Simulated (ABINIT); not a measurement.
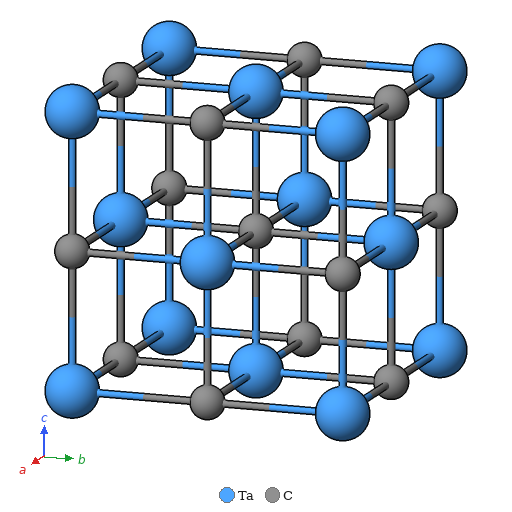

System: TaC, space group Fm-3m (No. 225). The picture shows the conventional cell.

Structure:
```
Ta C
1.0
     0.00000    2.22300    2.22300
     2.22300    0.00000    2.22300
     2.22300    2.22300    0.00000
Ta C
1 1
Direct
  0.00000 0.00000 0.00000
  0.50000 0.50000 0.50000
```

How it was computed, with ABINIT 10.8.3: plane-wave DFT, no spin polarisation; energies at scaled volumes of the given cell, shape and fractions fixed, counted from the fit's minimum, third-order Birch-Murnaghan fit. Level: BP86.

k mesh 10×10×10; occupations Fermi–Dirac; smearing width 0.05 eV; potentials JTH PAW PBE v2.0; wave cutoff 544.2 eV; program settings ecut fine grid 1088.46 eV.

Describe the result: the energy and pressure against volume. The volume takes the values 10.33, 10.55, 10.77, 10.99, 11.21, 11.42, 11.64 Å³/atom.

A third-order Birch–Murnaghan fit gives V0 = 11.26 Å³/atom, B0 = 316 GPa and B′ = 4.4. The energy is 89.28 meV/atom at volume 10.33 Å³/atom and 12.26 meV/atom at 11.64 Å³/atom; the lowest computed point is at volume 11.21 Å³/atom (0.30 meV/atom). The pressure falls from 32.76 GPa at volume 10.33 Å³/atom to −10.34 GPa at 11.64 Å³/atom, and changes sign near 11.25 Å³/atom.

| volume (Å³/atom) | energy (meV/atom) | pressure (GPa) |
| --- | --- | --- |
| 10.33 | 89.28 | 32.76 |
| 10.55 | 50.21 | 23.60 |
| 10.77 | 23.18 | 15.35 |
| 10.99 | 6.88 | 7.91 |
| 11.21 | 0.30 | 1.19 |
| 11.42 | 2.29 | −4.88 |
| 11.64 | 12.26 | −10.34 |

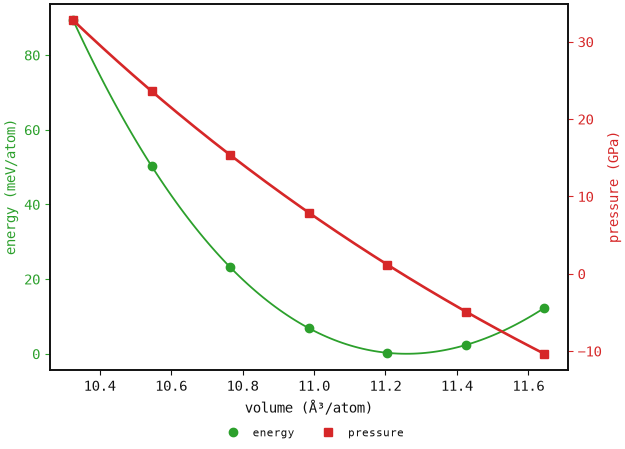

Caveats: pressures at fixed basis lie under the slope of the energies.

Run time: the BP86 equation of state behind this (2 atoms in its input) took 82 s of wall time on one thread of Arm Neoverse V1. Launch command: `abinit run.abi > log 2>&1`. The host was shared, so the time is rough.
